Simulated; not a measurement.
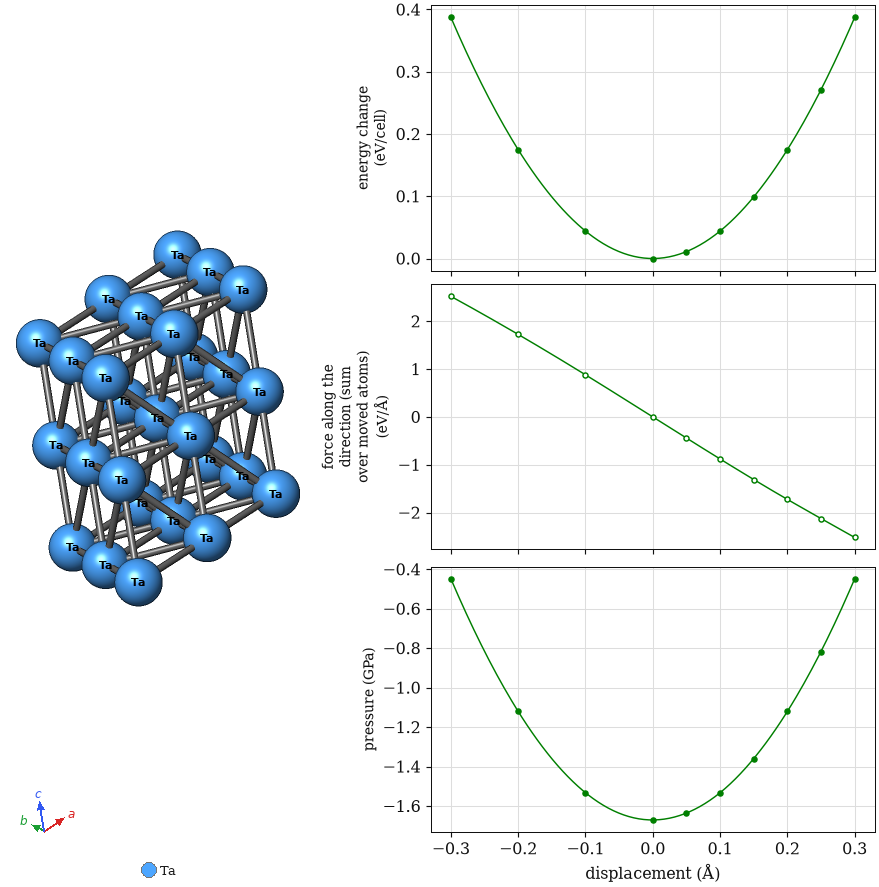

The plot gives the computed energy change, force along the direction (sum over moved atoms) and pressure against displacement for Ta, space group Fm-3m (No. 225). The cell is drawn beside the plot.

The given structure:
```xyz
8
Lattice="0.0000 4.2200 4.2200 4.2200 0.0000 4.2200 4.2200 4.2200 0.0000" Properties=species:S:1:pos:R:3 pbc="T T T"
Ta    0.0000    0.0000    0.0000
Ta    2.1100    2.1100    0.0000
Ta    2.1100    0.0000    2.1100
Ta    4.2200    2.1100    2.1100
Ta    0.0000    2.1100    2.1100
Ta    2.1100    4.2200    2.1100
Ta    2.1100    2.1100    4.2200
Ta    4.2200    4.2200    4.2200
```

Method: one atom of a crystal moved along a line, all else fixed, by plane-wave density functional theory with PAW datasets, free energies less that of the undisturbed cell, pressure positive in compression; scalar-relativistic. Level: r2SCAN, no spin polarisation.

wave cutoff 500 eV; k mesh 10×10×10; occupations Gaussian; smearing width 0.15 eV; k shift (0, 0, 0) (mesh steps); start as given; moved atom 1; direction (−0.7071, −0.7071, 0) (Cartesian unit vector).

The points at displacement −0.2, 0.1 and 0.3 follow from computed ones by symmetry.

Question: Is the given structure stable along this path?

Answer: Yes: the energy rises on both sides of the starting structure, which is therefore a minimum along this path.

Question: How does the force along the direction (sum over moved atoms) vary with displacement?

Answer: It falls from 2.52 eV/Å at displacement −0.30 Å to −2.52 eV/Å at 0.30 Å, and changes sign near 0.00 Å.

Keep in mind: reference crystal is not relaxed.

The computed values:

```csv
displacement (Å),energy change (eV/cell),force along the direction (sum over moved atoms) (eV/Å),pressure (GPa)
-0.30,0.3872,2.52,-0.449
-0.20,0.1748,1.72,-1.121
-0.10,0.0441,0.88,-1.533
0.00,0.0000,0.00,-1.671
0.05,0.0111,-0.44,-1.636
0.10,0.0441,-0.88,-1.533
0.15,0.0989,-1.31,-1.360
0.20,0.1748,-1.72,-1.121
0.25,0.2711,-2.12,-0.817
0.30,0.3872,-2.52,-0.449
```

Timing: 7 of the runs behind this (r2SCAN single point; inputs of 8 atoms) needed 17 to 57 s of wall time each (median 45 s), on 2 threads of virtual AMD Turin (Zen 5). Launch command: `dft run input.yaml --threads 2 --pin off --max-ram 5120MiB --backend cpu --events-out ev --progress --plain --runs-dir out`. The hosts were shared with other jobs. The program was a development build.
